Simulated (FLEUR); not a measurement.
## A series of single points on ZrB

System: ZrB (2 atoms in the cell).
Method: Kohn-Sham DFT of a periodic cell, LDA, all-electron, no spin polarisation (FLEUR MaX-R8.1 (later development tree)).

The 5 runs differ only in the geometry, by an even scaling of the cell at fixed fractional positions. The structure derives from an entry of the Crystallography Open Database.

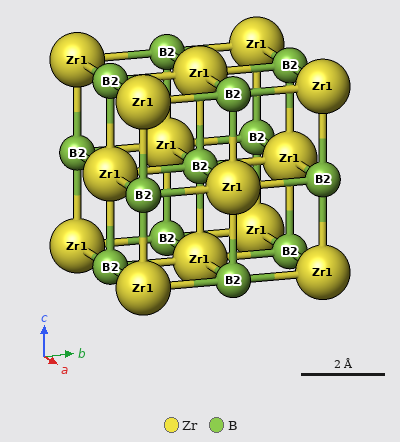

Figure 1. The structure of run 3 (ball-and-stick view of the cell 4 times as large as that of the calculation, set on its symmetry axes, seen slightly off an axis; atoms are numbered from 1 in the order of the input). An atom can appear more than once, as a periodic image.

## Input of run 3
```
<?xml version="1.0" encoding="UTF-8" standalone="no"?>
<fleurInput fleurInputVersion="0.39">
   <comment>
      ZrB                                                                                                 
   </comment>
   <calculationSetup>
      <cutoffs Kmax="4.65" Gmax="14.4" GmaxXC="14.4" numbands="0"/>
      <scfLoop itmax="60" minDistance="0.00001" maxIterBroyd="15" imix="Anderson" alpha="0.05" precondParam="0.0" spinf="2.0" sdNocoIR="T"/>
      <coreElectrons ctail="T" frcor="F" kcrel="0" coretail_lmax="0"/>
      <xcFunctional name="vwn" relativisticCorrections="F"/>
      <magnetism jspins="1"/>
      <soc l_soc="F" theta="0.0" phi="0.0" spav="F"/>
      <expertModes spex="0" secvar="F"/>
      <geometryOptimization l_f="F" forcealpha="1.0" forcemix="BFGS" epsdisp="0.00001" epsforce="0.00001"/>
      <ldaU l_linMix="F" mixParam="0.05" spinf="1.0"/>
   </calculationSetup>
   <cell>
      <bzIntegration valenceElectrons="15.0" mode="hist" fermiSmearingEnergy="0.00183747">
         <kPointListSelection listName="default-1"/>
         <!-- k-points included here -->
         <xi:include xmlns:xi="http://www.w3.org/2001/XInclude" href="kpts.xml"> </xi:include>
      </bzIntegration>
      <!-- symmetry operations included here -->
      <xi:include xmlns:xi="http://www.w3.org/2001/XInclude" href="sym.xml"> </xi:include>
      <bulkLattice scale="1.0000000000">
         <bravaisMatrix>
            <row-1>    0.0000000000000000     4.3936132396950001     4.3936132396950001</row-1>
            <row-2>    4.3936132396950001     0.0000000000000000     4.3936132396950001</row-2>
            <row-3>    4.3936132396950001     4.3936132396950001     0.0000000000000000</row-3>
         </bravaisMatrix>
      </bulkLattice>
   </cell>
   <atomSpecies>
      <species name="Zirconium (Zr)" element="Zr" atomicNumber="40">
         <mtSphere radius="2.39" gridPoints="817" logIncrement="0.016"/>
         <atomicCutoffs lmax="10" lnonsphr="10"/>
         <electronConfig flipSpins="F">
            <coreConfig>(1s1/2) (2s1/2) (2p1/2) (2p3/2) (3s1/2) (3p1/2) (3p3/2) (3d3/2) (3d5/2)</coreConfig>
            <valenceConfig>(4s1/2) (4p1/2) (4p3/2) (5s1/2) (4d3/2) (4d5/2)</valenceConfig>
            <stateOccupation state="(4d3/2)" spinUp="0.400000" spinDown="0.400000"/>
            <stateOccupation state="(4d5/2)" spinUp="0.600000" spinDown="0.600000"/>
         </electronConfig>
         <energyParameters s="5" p="5" d="4" f="4"/>
         <lo type="SCLO" l="0" n="4" eDeriv="0"/>
         <lo type="SCLO" l="1" n="4" eDeriv="0"/>
         <lo type="SCLO" l="1" n="4" eDeriv="1"/>
         <lo type="SCLO" l="2" n="4" eDeriv="2"/>
         <lo type="SCLO" l="3" n="4" eDeriv="2"/>
      </species>
      <species name="Boron (B)" element="B" atomicNumber="5">
         <mtSphere radius="1.55" gridPoints="529" logIncrement="0.019"/>
         <atomicCutoffs lmax="8" lnonsphr="8"/>
         <electronConfig flipSpins="F">
            <coreConfig>(1s1/2)</coreConfig>
            <valenceConfig>(2s1/2) (2p1/2) (2p3/2)</valenceConfig>
            <stateOccupation state="(2p1/2)" spinUp="0.166667" spinDown="0.166667"/>
            <stateOccupation state="(2p3/2)" spinUp="0.333333" spinDown="0.333333"/>
         </electronConfig>
         <energyParameters s="2" p="2" d="3" f="4"/>
         <lo type="SCLO" l="0" n="2" eDeriv="2"/>
         <lo type="SCLO" l="1" n="2" eDeriv="2"/>
         <lo type="SCLO" l="2" n="3" eDeriv="2"/>
      </species>
   </atomSpecies>
   <atomGroups>
      <atomGroup species="Zirconium (Zr)">
         <relPos label="                   1">.0000000000 .0000000000 .0000000000</relPos>
         <force calculate="T" relaxXYZ="TTT"/>
      </atomGroup>
      <atomGroup species="Boron (B)">
         <relPos label="                   2">1.000/2.000 1.000/2.000 1.000/2.000</relPos>
         <force calculate="T" relaxXYZ="TTT"/>
      </atomGroup>
   </atomGroups>
   <output dos="F" band="F" slice="F">
      <checks vchk="F" cdinf="F"/>
      <bandDOS minEnergy="-.5*Htr" maxEnergy="0.5*Htr" sigma="0.015" storeEVData="T"/>
      <vacuumDOS vacdos="F" integ="F" star="F" nstars="0" locx1="0.0" locy1="0.0" locx2="0.0" locy2="0.0" nstm="0" tworkf="0.0"/>
      <unfoldingBand unfoldBand="F" supercellX="1" supercellY="1" supercellZ="1"/>
      <plotting iplot="0" polar="F">
         <plot TwoD="T" vec1="  1.0  0.0  0.0" vec2="  0.0  1.0  0.0" vec3="  0.0  0.0  1.0" zero="  0.0  0.0  0.0" file="plot"/>
      </plotting>
      <chargeDensitySlicing numkpt="0" minEigenval="0.0" maxEigenval="0.0" nnne="0" pallst="F"/>
      <specialOutput eonly="F"/>
      <moessbauerParams electricFieldGradient="T" isomerShift="T" coreHyperfine="T" valenceHyperfine="T"/>
      <magneticCircularDichroism mcd="F" energyLo="-10.0" energyUp="0.0"/>
   </output>
  <!-- We include the file relax.xml here to enable relaxations (see documentation) -->
  <xi:include xmlns:xi="http://www.w3.org/2001/XInclude" href="relax.xml"> <xi:fallback/> </xi:include>
</fleurInput>
```

Command:
```bash
inpgen -f crystal.txt -profile fastHighL; fleur_MPI
```

Lattice vectors (Å) and fractional positions of run 3:
```
   0.000000    2.325000    2.325000
   2.325000    0.000000    2.325000
   2.325000    2.325000    0.000000
Zr  0.000000  0.000000  0.000000
B   0.500000  0.500000  0.500000
```

Run 4 has the same physical settings and fractional positions; its lattice vectors (Å) are:
```
   0.000000    2.355596    2.355596
   2.355596    0.000000    2.355596
   2.355596    2.355596    0.000000
```

## Results, with one run withheld

```tsv
run	volume per atom (Å³)	free energy per atom, from the lowest run given (meV)
1	11.814	241.79
2	12.065	179.10
3	12.568	82.89
4	13.071	?
5	13.322	0.00
```

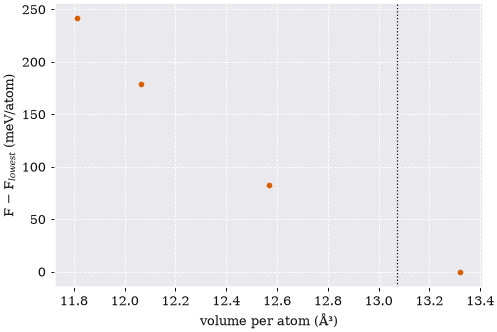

Figure 2. Free energy per atom of the runs given; the dotted line marks run 4.

What should run 4 give?

A quadratic polynomial in V^(−2/3) (the Birch–Murnaghan form), fitted to the 4 runs given, misses them by at most 0.01 meV per atom. With x = V^(−2/3) − 0.18646 Å⁻², it reads F = 107.42 + 17572 x + 5.8205e+05 x² (meV per atom). At run 4 it gives 20.40 meV per atom, and the run itself gives 20.35. The fit has no minimum inside this range.

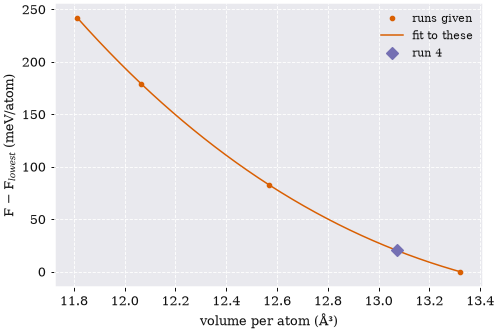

Figure 3. The fit and the withheld run.

## End of the output (run 4)
```
[...]

 Iteration:     6   Distance:       0.51550351 me/bohr^3
Nuclear radius smaller than smallest radial mesh point for atom type 2 -- skipping its core isomer shift
Nuclear radius smaller than smallest radial mesh point for atom type 2 -- skipping its isomer shift

 Iteration:     7   Distance:       0.10927735 me/bohr^3
Nuclear radius smaller than smallest radial mesh point for atom type 2 -- skipping its core isomer shift
Nuclear radius smaller than smallest radial mesh point for atom type 2 -- skipping its isomer shift

 Iteration:     8   Distance:       0.01424941 me/bohr^3
Nuclear radius smaller than smallest radial mesh point for atom type 2 -- skipping its core isomer shift
Nuclear radius smaller than smallest radial mesh point for atom type 2 -- skipping its isomer shift

 Iteration:     9   Distance:       0.01395346 me/bohr^3
Nuclear radius smaller than smallest radial mesh point for atom type 2 -- skipping its core isomer shift
Nuclear radius smaller than smallest radial mesh point for atom type 2 -- skipping its isomer shift

 Iteration:    10   Distance:       0.00137307 me/bohr^3
Nuclear radius smaller than smallest radial mesh point for atom type 2 -- skipping its core isomer shift
Nuclear radius smaller than smallest radial mesh point for atom type 2 -- skipping its isomer shift

 Iteration:    11   Distance:       0.00155893 me/bohr^3
Nuclear radius smaller than smallest radial mesh point for atom type 2 -- skipping its core isomer shift
Nuclear radius smaller than smallest radial mesh point for atom type 2 -- skipping its isomer shift

 Iteration:    12   Distance:       0.00005923 me/bohr^3
Nuclear radius smaller than smallest radial mesh point for atom type 2 -- skipping its core isomer shift
Nuclear radius smaller than smallest radial mesh point for atom type 2 -- skipping its isomer shift

 Iteration:    13   Distance:       0.00000260 me/bohr^3

 ********************************************************************
 Run finished successfully
 Stop message:
   all done
 ********************************************************************
```

Time and hardware: 5 timed runs behind this (LDA equation of state; inputs of 2 atoms) needed 29 to 36 s of wall time each (median 34 s), on one thread of Intel Xeon Platinum 8259CL (Skylake/Cascade Lake). The hosts were shared with other jobs, which can slow a run.
